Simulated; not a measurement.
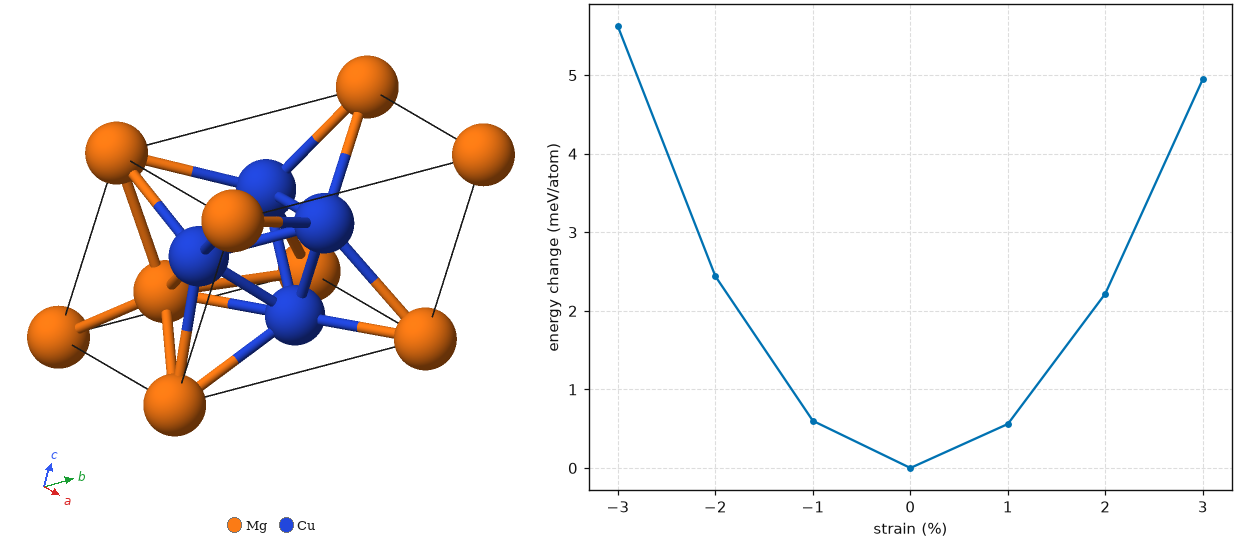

**Figure.** Energy change against strain for MgCu₂, space group Fd-3m (No. 227). The cell is drawn beside the plot.

The energy rises on both sides of the starting structure, which is therefore the lowest of these points. The energy change is 5.62 meV/atom at strain −3 % and 4.95 meV/atom at 3 %; the lowest computed point is at strain 0 % (0.00 meV/atom). The solid is metallic at every point.

How it was computed, with an electronic-structure code: energy, stress and cell of a relaxed crystal along a series of strains, atoms and what the cell freedom names relaxed within the symmetry; plane waves with PAW datasets, Γ-centred k mesh; energies extrapolated to zero smearing. Level: PBEsol, no spin polarisation.

- wave cutoff: 420 eV
- k mesh: 10×10×10
- occupations: Gaussian
- smearing width: 0.1 eV
- strain kind: uniaxial along c
- cell freedom: lengths a and b free, angles held

Cell as given: a = 4.904 Å, b = 4.904 Å, c = 4.904 Å, α = 60.00°, β = 60.00°, γ = 60.00°; 6 atoms.

Limits of the calculation: structure snapped to symmetry.

Input of one of the runs behind the figure:
```
crystal:
  lattice:
    - [0.0, 3.4676535361, 3.4676535361]
    - [3.4676535361, 0.0, 3.4676535361]
    - [3.4676535361, 3.4676535361, 0.0]
  atoms:
    - { symbol: Mg, position: [0.0, 0.0, 0.0] }
    - { symbol: Mg, position: [0.25, 0.25, 0.25] }
    - { symbol: Cu, position: [0.625, 0.625, 0.625] }
    - { symbol: Cu, position: [0.125, 0.625, 0.625] }
    - { symbol: Cu, position: [0.625, 0.625, 0.125] }
    - { symbol: Cu, position: [0.625, 0.125, 0.625] }
basis:
  ecutwfc: 420
kpoints:
  mp_grid: { grid: [10, 10, 10] }
hamiltonian:
  xc: pbesol
scf:
  occupations: { method: gaussian, width: 0.1 }
output:
  forces: true
  stress: true
  eigenvalues: true
```

Launched with:
```bash
dft run input.yaml --threads 1 --pin off --max-ram 2560MiB --backend cpu --events-out ev --progress --plain --runs-dir out
```

Wall times with 6 atoms in the input: PBEsol single point, 14 s; PBEsol cell relaxation (6 runs), 5.6 to 6.6 min each. They ran on one thread of Arm Neoverse V1. The times give a sense of scale, and aren't a controlled comparison. The hosts were shared with other jobs. The program was a development build.
